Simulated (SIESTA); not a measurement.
**A series of single points on Ge3Sb2Te6**

System: Ge3Sb2Te6 (C2/m, 11 atoms in the cell).
Method: Kohn-Sham DFT of a periodic cell, LDA, PseudoDojo 0.4 standard, converted to PSML, no spin polarisation (SIESTA 5.4.2).

The 7 runs differ only in the geometry, by an even scaling of the cell at fixed fractional positions. The structure derives from a Materials Project entry.

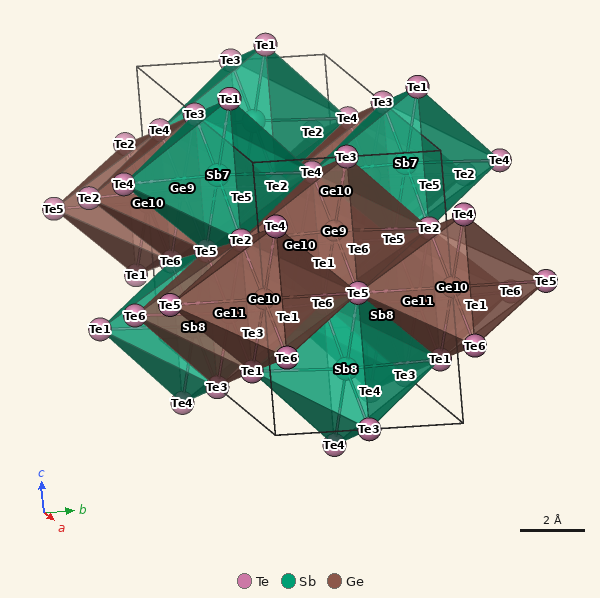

Figure 1. The structure of run 4 (polyhedral view of the cell 2 times as large as that of the calculation, set on its symmetry axes, seen slightly off an axis; polyhedra are completed across the faces of the cell; atoms are numbered from 1 in the order of the input). An atom can appear more than once, as a periodic image.

**Input of run 4**
```
SystemName                      Ge3Sb2Te6
SystemLabel                     Ge3Sb2Te6
NumberOfSpecies                 3
NumberOfAtoms                   11
%block ChemicalSpeciesLabel
  1  52 Te
  2  51 Sb
  3  32 Ge
%endblock ChemicalSpeciesLabel

LatticeConstant                 1.0 Ang
%block LatticeVectors
     6.7802180000    -3.0480750000     0.0000000000
     6.7802180000     3.0480750000     0.0000000000
    -2.6422250000     0.0000000000     8.1546630000
%endblock LatticeVectors
AtomicCoordinatesFormat         Fractional
%block AtomicCoordinatesAndAtomicSpecies
     0.8346990000     0.8346990000     0.1757200000  1  Te
     0.8324010000     0.8324010000     0.6559770000  1  Te
     0.5000000000     0.5000000000     0.0000000000  1  Te
     0.1653010000     0.1653010000     0.8242800000  1  Te
     0.5000000000     0.5000000000     0.5000000000  1  Te
     0.1675990000     0.1675990000     0.3440230000  1  Te
     0.6670920000     0.6670920000     0.8369700000  2  Sb
     0.3329080000     0.3329080000     0.1630300000  2  Sb
     0.3286430000     0.3286430000     0.6682550000  3  Ge
     0.0000000000     0.0000000000     0.5000000000  3  Ge
     0.6713570000     0.6713570000     0.3317450000  3  Ge
%endblock AtomicCoordinatesAndAtomicSpecies

%block kgrid.MonkhorstPack
    4   0   0  0.0
    0   4   0  0.0
    0   0   3  0.0
%endblock kgrid.MonkhorstPack
XC.Functional                   LDA
XC.Authors                      PW92
PAO.BasisSize                   DZP
PAO.EnergyShift                 0.003 Ry
Mesh.Cutoff                     800 Ry
OccupationFunction              FD
ElectronicTemperature           0.05 eV
MaxSCFIterations                120
SCF.MustConverge                false
SCF.Mixer.Method                Pulay
SCF.Mixer.Weight                0.25
SCF.Mixer.History               8
SCF.DM.Tolerance                5.0e-05
SCF.H.Tolerance                 1.0e-03 eV
WriteForces                     true
Charge.Mulliken                 end
%block PAO.Basis
  Te 4
  n=5 0 2
    5.613 0.000
  n=5 1 2
    7.253 0.000
  n=4 2 2
    3.260 0.000
  n=5 2 1
    7.253
  Sb 4
  n=5 0 2
    5.972 0.000
  n=5 1 2
    7.827 0.000
  n=4 2 2
    3.490 0.000
  n=5 2 1
    7.827
  Ge 4
  n=4 0 2
    5.960 0.000
  n=4 1 2
    8.098 0.000
  n=3 2 2
    3.189 0.000
  n=4 2 1
    8.098
%endblock PAO.Basis
```

Command:
```bash
siesta Ge3Sb2Te6.fdf > Ge3Sb2Te6.out 2>&1
```

Lattice vectors (Å) and fractional positions of run 4:
```
   6.780218   -3.048075    0.000000
   6.780218    3.048075    0.000000
  -2.642225    0.000000    8.154663
Te  0.834699  0.834699  0.175720
Te  0.832401  0.832401  0.655977
Te  0.500000  0.500000  0.000000
Te  0.165301  0.165301  0.824280
Te  0.500000  0.500000  0.500000
Te  0.167599  0.167599  0.344023
Sb  0.667092  0.667092  0.836970
Sb  0.332908  0.332908  0.163030
Ge  0.328643  0.328643  0.668255
Ge -0.000000 -0.000000  0.500000
Ge  0.671357  0.671357  0.331745
```

Run 3 differs from it as follows:
```diff
-     6.7802180000    -3.0480750000     0.0000000000
-     6.7802180000     3.0480750000     0.0000000000
-    -2.6422250000     0.0000000000     8.1546630000
+     6.7347118101    -3.0276175044     0.0000000000
+     6.7347118101     3.0276175044     0.0000000000
+    -2.6244914120     0.0000000000     8.0999320690
```

**Results, with one run withheld**

```csv
run,volume per atom (Å³),"free energy per atom, from the lowest run given (meV)",pressure (GPa)
1,28.803,0.92,0.85
2,29.416,0.00,−0.35
3,30.029,?,?
4,30.642,10.69,−2.36
5,31.255,21.36,−3.20
6,31.867,35.07,−3.95
7,32.480,51.48,−4.61
```

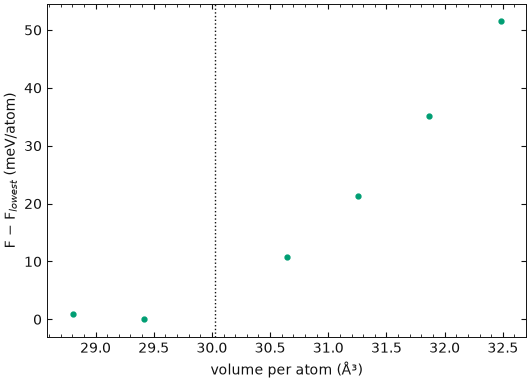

Figure 2. Free energy per atom of the runs given; the dotted line marks run 3.

Fit the runs given and predict run 3.

A cubic polynomial in V^(−2/3) (the Birch–Murnaghan form), fitted to the 6 runs given, misses them by at most 0.01 meV per atom. With x = V^(−2/3) − 0.10200 Å⁻², it reads F = 11.513 − 6884.7 x + 1.0007e+06 x² + 3.2065e+06 x³ (meV per atom). At run 3 it gives 3.42 meV per atom, and the run itself gives 3.42. The slope of the fit gives a pressure −dF/dV of −1.42 GPa there, and the run prints −1.41 GPa. The fit has its minimum at 29.230 Å³ per atom, where V d²F/dV² gives 55.9 GPa. Cell shape and fractional positions are held, so this is the stiffness under even scaling; the relaxed bulk modulus wasn't computed.

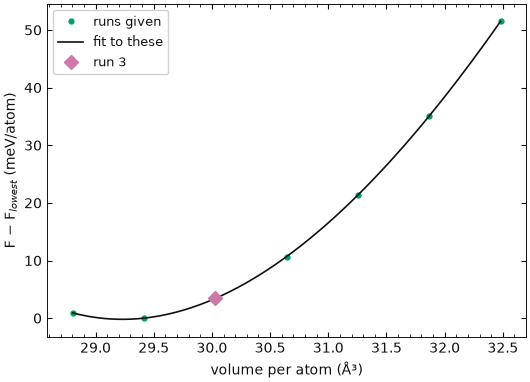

Figure 3. The fit and the withheld run.

**Some lines of the output (run 3)**
```
[...]
outcell: Cell volume (Ang**3)        :    330.3174
stepf: Fermi-Dirac step function
siesta: Etot    =    -29300.419069
siesta: FreeEng =    -29300.427957
        iscf     Eharris(eV)        E_KS(eV)     FreeEng(eV)     dDmax    Ef(eV) dHmax(eV)
siesta: E_KS(eV) =           -29301.7030
siesta: E_KS - E_eggbox =    -29301.7030
siesta: Etot    =    -29301.703023
siesta: FreeEng =    -29301.732980
siesta:         Fermi =      -4.705038
siesta: Cell volume =        330.317358 Ang**3
    Orbital volume contribution        =          11.164103 eV
```

Notes: Points of doubt noted for this run: mulliken charges of long orbitals. With a small basis of atomic orbitals these values can differ much from converged plane-wave results.

Timing: 7 timed runs behind this (LDA single point; inputs of 11 atoms) took 3.4 to 4.2 min of wall time each (median 3.9 min), on one thread of Intel Xeon 6975P-C (Granite Rapids). Launch command of the longest: `siesta < Ge3Sb2Te6.fdf > Ge3Sb2Te6.out 2>&1`. The hosts were shared, so the times are rough.
